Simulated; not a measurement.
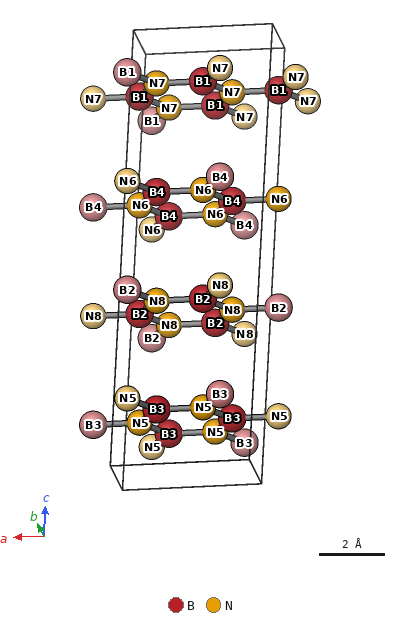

Figure 1. The structure as given in the input (ball-and-stick view of the cell 2 times as large as that of the calculation, set on its symmetry axes, seen at an oblique angle; neighbours outside the cell are drawn fainter; atoms are numbered from 1 in the order of the input). Near neighbours in the crystal (not all of them lie inside the picture): B has 3 N at 1.45 Å; N has 3 B at 1.45 Å.

# BN: a failed or faulty run and its cure

System: BN (C2/m, 8 atoms in the cell).
Method of run A: DFT, PBEsol, plane waves, PAW, PAW set soft_1, Ueff = 40 eV on N p, no spin polarisation.

The structure derives from an entry of the Crystallography Open Database. Some settings of this run were made unusual or wrong on purpose. Text and figures count atoms from 1; the logs count them from 0 in places.

## Input, run A
```yaml
crystal:
  lattice:
    - [-2.5037762076, 0.0, 0.0]
    - [-1.2518881038, -2.1683338012, 0.0]
    - [-1.8778321557, -1.8069448343, 14.0681940116]
  atoms:
    - { symbol: B, position: [0.0416666667, -0.3958333333, 0.875] }
    - { symbol: B, position: [0.2083333333, 0.0208333333, 0.375] }
    - { symbol: B, position: [0.625, 0.5625, 0.125] }
    - { symbol: B, position: [0.4583333333, 0.1458333333, 0.625] }
    - { symbol: "N", position: [0.2916666667, 0.2291666667, 0.125] }
    - { symbol: "N", position: [0.125, -0.1875, 0.625] }
    - { symbol: "N", position: [0.375, -0.0625, 0.875] }
    - { symbol: "N", position: [0.5416666667, 0.3541666667, 0.375] }
basis:
  ecutwfc: 520.0
kpoints:
  mp_grid: { grid: [10, 10, 2] }
hamiltonian:
  xc: pbesol
  pseudopotentials: { kind: paw, paw: { folder: soft_1 } }
  hubbard: { sites: [{ species: "N", l: p, u_eff: 40.0 }] }
scf:
  occupations: { method: gaussian, width: 0.05 }
  max_iter: 75
output:
  forces: true
  eigenvalues: true
  stress: true
```

Launched with:
```bash
dft run input.yaml --threads 2 --pin off --max-ram 4096MiB --backend cpu --events-out ev --progress --plain --runs-dir out
```

Hardware: 2 threads of Arm Neoverse N1, 98 GiB of memory available, shared host.

## Output, shortened to warnings, some set-up lines, iterations and results (run A)
```
Warning: [file] the record states the generating functional pbe (its physics header spells it `PBE`), which answers neither for hamiltonian.xc's functional nor for the pbesol family's — results may be inconsistent (PPs are generated against a specific XC)
Warning: [file] the record states the generating functional pbe (its physics header spells it `PBE`), which answers neither for hamiltonian.xc's functional nor for the pbesol family's — results may be inconsistent (PPs are generated against a specific XC)
Warning: crystal.symmetry: narrowed to the stabiliser of the k-point mesh — unitary ops 4 → 2; excluded 2 operations that carry a point of the 10×10×2 mesh (shift [0, 0, 0]) off the mesh (the run samples exactly the mesh kpoints.mp_grid names, as under crystal.symmetry.detect: false, and its converged state has the mesh's symmetry, not the crystal's; ε∞, the Born charges and the force constants …
Basis set: ecut = 520 eV, 2077 PW (Γ), exchange–correlation on 40×40×216 points (8 copies of the dense FFT grid, shifted against one another)
Symmetry: 2 space group operations
k-points: 104 of 200
Initial density: superposition of atomic densities (chi_scale 0.1, normalization cell, long waves of neutral atoms under a Hubbard term (reshape's long-wave potential 0.01 eV rms, cloud 1.55 Å wide))
[...]
SCF iter   1: F=—  HF=-2020.365411 eV  |F-HF|=—  |Δ(HF+E_count)|=         —  Δρ=1.38e-1  dr2=1.45e1  ethr=3.10e-3  ⟨swp⟩=6.4  Hψ=12815  notcnv=0  defer=1
SCF iter   2: F=—  HF=-2036.163990 eV  |F-HF|=—  |Δ(HF+E_count)|=    1.58e1  Δρ=7.00e-2  dr2=3.55e0  ethr=3.10e-3  ⟨swp⟩=3.9  Hψ=6446  notcnv=0  defer=393
SCF iter   3: F=—  HF=-2050.366471 eV  |F-HF|=—  |Δ(HF+E_count)|=    1.42e1  Δρ=1.01e-2  dr2=7.40e-2  ethr=3.10e-3  ⟨swp⟩=3.0  Hψ=6185  notcnv=0  defer=390
SCF iter   4: F=—  HF=-2050.373514 eV  |F-HF|=—  |Δ(HF+E_count)|=   7.04e-3  Δρ=5.24e-3  dr2=1.67e-2  ethr=2.31e-4  ⟨swp⟩=2.5  Hψ=5325  notcnv=0  defer=390
SCF iter   5: F=—  HF=-2050.375612 eV  |F-HF|=—  |Δ(HF+E_count)|=   2.10e-3  Δρ=8.26e-4  dr2=3.59e-4  ethr=5.22e-5  ⟨swp⟩=2.3  Hψ=4643  notcnv=0  defer=390
SCF iter   6: F=—  HF=-2050.375776 eV  |F-HF|=—  |Δ(HF+E_count)|=   1.64e-4  Δρ=8.24e-5  dr2=2.42e-6  ethr=1.12e-6  ⟨swp⟩=2.4  Hψ=3620  notcnv=0  defer=390
SCF iter   7: F=—  HF=-2050.375780 eV  |F-HF|=—  |Δ(HF+E_count)|=   3.49e-6  Δρ=1.15e-5  dr2=9.10e-8  ethr=3.13e-10  ⟨swp⟩=11.4  Hψ=17270  notcnv=0
SCF iter   8: F=-2050.375780 eV  HF=-2050.375780 eV  |F-HF|=1.85e-8  |Δ(HF+E_count)|=   3.49e-8  Δρ=3.72e-6  dr2=2.43e-8  ethr=2.84e-10  ⟨swp⟩=2.3  Hψ=8722  notcnv=0
SCF 1 converged in 8 iterations: F = -2050.375780 eV  dr2 = 2.43e-8
SCF converged after 8 iterations
Free energy (F): -2050.375780 eV
Harris-Foulkes:  -2050.375780 eV  (|F-HF|=1.85e-8)
Internal energy: -2050.375780 eV  (E = F + TS)
E sigma→0 (E₀):  -2050.375780 eV
Fermi energy:    1.838833 eV
--- Per-component energies (eV) ---
  E_band       = -271.087598
  E_kinetic    = 766.169016
  E_local      = -1524.463823  (includes V_loc(G=0)·N_el)
  E_nonlocal   = 175.553468
  E_hartree    = 567.845738
  E_xc         = -365.807402
  E_vxc        = -453.596212  (∫ρ·V_xc dr)
  E_hubbard    = 66.648659  (on-site DFT+U / exact-exchange correction)
  E_vhub       = -263.498735  (the Hubbard potential's part of the band-sum identity)
  E_paw        = -806.977321  (= ΣΔE_a)
  E_vpaw       = -106.943185  (= ΣTr[D̂ρ^β])
  E_aug_tail   = -0.000165  (compensation charges beyond the density's cutoff)
  E_ewald      = -929.515189
  E_core_change = 0.171239  (= ΣΔE_core)
  E_smearing   = -0.000000  (= −TS)
  E_closure    = 0.000000  (closes the sum)
  Σ components = -2050.375780   (vs F -2050.375780, Δ=0.00e0)
--- Forces (eV/Å), atoms counted from 1 ---
  atom   1  B     -0.01457725     0.00840474    -0.03369501
  atom   2  B      0.00000610    -0.00001646    -0.00016442
  atom   3  B      0.01457725    -0.00840474     0.03369501
  atom   4  B     -0.00000610     0.00001646     0.00016442
  atom   5  N      0.00745317    -0.00433767     0.00107017
  atom   6  N     -0.00001891    -0.00001004    -0.00035042
  atom   7  N     -0.00745317     0.00433767    -0.00107017
  atom   8  N      0.00001891     0.00001004     0.00035042
  max |Σ_I F_I| component: 3.25e-18 eV/Å
--- Stress (GPa, compression-positive) ---
       -7.464931       0.067307       0.162899
        0.067307      -7.387034      -0.094080
        0.162899      -0.094080       3.168206
  P = ⅓ Tr σ = -3.8946 GPa (-38.946 kbar)
Occupation matrices written to [file]
```

**Diagnose this run and give a change of the input that cures it.**

The input was spoiled on purpose: an enormous or negative U (`hamiltonian.hubbard`). Such a U lies far outside the physical range. The run converged all the same; its numbers are those of the faulty input and shouldn't be used. The program warns: the PAW datasets were made with another functional; the k-point mesh lowers the symmetry that the run can use.

A run of the same system that converges differs from this input as follows (lines with − go, lines with + come):
```diff
-  hubbard: { sites: [{ species: "N", l: p, u_eff: 40.0 }] }
-  max_iter: 75
```

## Output, shortened to warnings, some set-up lines, iterations and results (run B)
```
Warning: [file] the record states the generating functional pbe (its physics header spells it `PBE`), which answers neither for hamiltonian.xc's functional nor for the pbesol family's — results may be inconsistent (PPs are generated against a specific XC)
Warning: [file] the record states the generating functional pbe (its physics header spells it `PBE`), which answers neither for hamiltonian.xc's functional nor for the pbesol family's — results may be inconsistent (PPs are generated against a specific XC)
Warning: crystal.symmetry: narrowed to the stabiliser of the k-point mesh — unitary ops 4 → 2; excluded 2 operations that carry a point of the 10×10×2 mesh (shift [0, 0, 0]) off the mesh (the run samples exactly the mesh kpoints.mp_grid names, as under crystal.symmetry.detect: false, and its converged state has the mesh's symmetry, not the crystal's; ε∞, the Born charges and the force constants …
Basis set: ecut = 520 eV, 2077 PW (Γ), exchange–correlation on 40×40×216 points (8 copies of the dense FFT grid, shifted against one another)
Symmetry: 2 space group operations
k-points: 104 of 200
Initial density: superposition of atomic densities (chi_scale 0.1, normalization cell, long waves kept (reshape's long-wave potential 0.01 eV rms))
[...]
SCF iter   1: F=—  HF=-2140.329563 eV  |F-HF|=—  |Δ(HF+E_count)|=         —  Δρ=1.38e-1  dr2=1.44e1  ethr=3.10e-3  ⟨swp⟩=6.4  Hψ=12819  notcnv=0  defer=1
SCF iter   2: F=—  HF=-2135.468135 eV  |F-HF|=—  |Δ(HF+E_count)|=    4.86e0  Δρ=4.55e-2  dr2=1.04e0  ethr=3.10e-3  ⟨swp⟩=3.3  Hψ=6055  notcnv=0  defer=377
SCF iter   3: F=—  HF=-2135.152854 eV  |F-HF|=—  |Δ(HF+E_count)|=   3.15e-1  Δρ=1.21e-2  dr2=5.36e-2  ethr=3.10e-3  ⟨swp⟩=3.2  Hψ=4873  notcnv=0  defer=377
SCF iter   4: F=—  HF=-2135.150851 eV  |F-HF|=—  |Δ(HF+E_count)|=   2.00e-3  Δρ=1.44e-3  dr2=7.16e-4  ethr=1.68e-4  ⟨swp⟩=3.0  Hψ=4806  notcnv=0  defer=377
SCF iter   5: F=—  HF=-2135.151198 eV  |F-HF|=—  |Δ(HF+E_count)|=   3.47e-4  Δρ=8.08e-5  dr2=9.52e-6  ethr=2.24e-6  ⟨swp⟩=2.8  Hψ=4038  notcnv=0  defer=169
SCF iter   6: F=—  HF=-2135.151189 eV  |F-HF|=—  |Δ(HF+E_count)|=   8.93e-6  Δρ=4.61e-5  dr2=5.98e-6  ethr=2.97e-8  ⟨swp⟩=2.0  Hψ=3406  notcnv=0  defer=169
SCF iter   7: F=—  HF=-2135.151187 eV  |F-HF|=—  |Δ(HF+E_count)|=   1.23e-6  Δρ=1.07e-5  dr2=1.50e-7  ethr=1.87e-8  ⟨swp⟩=2.1  Hψ=3008  notcnv=0  defer=169
SCF iter   8: F=-2135.151187 eV  HF=-2135.151187 eV  |F-HF|=2.67e-8  |Δ(HF+E_count)|=   5.73e-8  Δρ=4.08e-6  dr2=4.02e-8  ethr=3.13e-10  ⟨swp⟩=11.6  Hψ=12357  notcnv=0
SCF 1 converged in 8 iterations: F = -2135.151187 eV  dr2 = 4.02e-8
SCF converged after 8 iterations
Free energy (F): -2135.151187 eV
Harris-Foulkes:  -2135.151187 eV  (|F-HF|=2.67e-8)
Internal energy: -2135.151187 eV  (E = F + TS)
E sigma→0 (E₀):  -2135.151187 eV
Fermi energy:    6.123403 eV
--- Per-component energies (eV) ---
  E_band       = -97.429019
  E_kinetic    = 722.815677
  E_local      = -1435.966163  (includes V_loc(G=0)·N_el)
  E_nonlocal   = 173.484113
  E_hartree    = 494.293929
  E_xc         = -363.842968
  E_vxc        = -450.740765  (∫ρ·V_xc dr)
  E_paw        = -796.591695  (= ΣΔE_a)
  E_vpaw       = -95.608975  (= ΣTr[D̂ρ^β])
  E_aug_tail   = -0.000130  (compensation charges beyond the density's cutoff)
  E_ewald      = -929.515189
  E_core_change = 0.171239  (= ΣΔE_core)
  E_smearing   = -0.000000  (= −TS)
  E_closure    = 0.000000  (closes the sum)
  Σ components = -2135.151187   (vs F -2135.151187, Δ=0.00e0)
--- Forces (eV/Å), atoms counted from 1 ---
  atom   1  B     -0.00592694     0.00342153    -0.00661171
  atom   2  B      0.00000486    -0.00000317     0.00011031
  atom   3  B      0.00592694    -0.00342153     0.00661171
  atom   4  B     -0.00000486     0.00000317    -0.00011031
  atom   5  N     -0.00393114     0.00226941     0.00027298
  atom   6  N      0.00003623    -0.00002131    -0.00004883
  atom   7  N      0.00393114    -0.00226941    -0.00027298
  atom   8  N     -0.00003623     0.00002131     0.00004883
  max |Σ_I F_I| component: 3.25e-19 eV/Å
--- Stress (GPa, compression-positive) ---
       -0.059133       0.036570       0.014055
        0.036570      -0.016930      -0.008122
        0.014055      -0.008122       0.071295
  P = ⅓ Tr σ = -0.0016 GPa (-0.016 kbar)
```

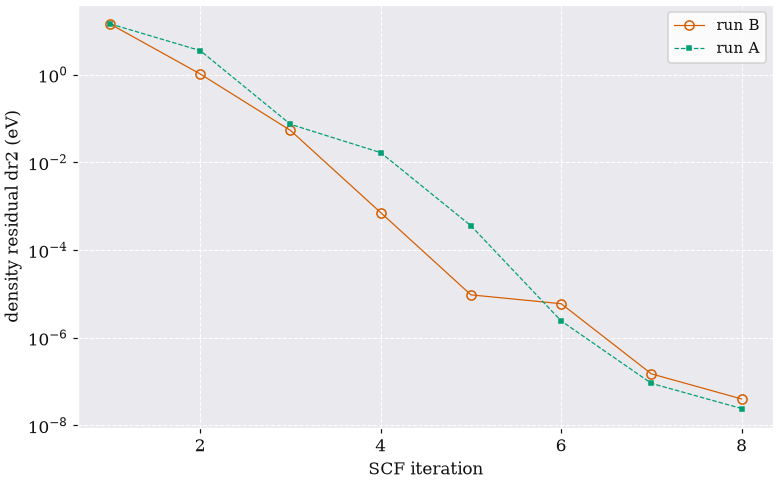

Figure 2. Convergence of the two runs: density residual dr2 against the SCF iteration. Run B takes 8 iterations in all, and run A takes 8.

## The two runs side by side

| quantity | run A | run B |
| --- | --- | --- |
| outcome | converged | converged |
| free energy per atom (eV) | −256.2970 | −266.8939 |
| gap on the mesh (eV) | 11.40 | 4.08 |
| pressure (GPa) | −3.89 | 0.00 |
| largest force (eV/Å) | 0.038 | 0.010 |
| SCF iterations | 8 | 8 |
| irreducible k-points | 104 | 104 |
| plane waves at Γ | 2077 | 2077 |
| wall time (shared host) | 26 s | 15 s |

The total energies belong to different models, so their difference says nothing on which is more stable or more accurate. The gap on the mesh goes from 11.40 to 4.08 eV. The pressure goes from −3.89 to 0.00 GPa. The largest force goes from 0.038 to 0.010 eV/Å. U penalises partly filled orbitals: filled states of the shell move down and empty ones up, so the larger U gives the wider gap. The number of SCF iterations is the same. On the same kind of shared host run B took about 0.6 times as long.

Notes on run B: The program warns: the PAW datasets were made with another functional; the k-point mesh lowers the symmetry that the run can use.
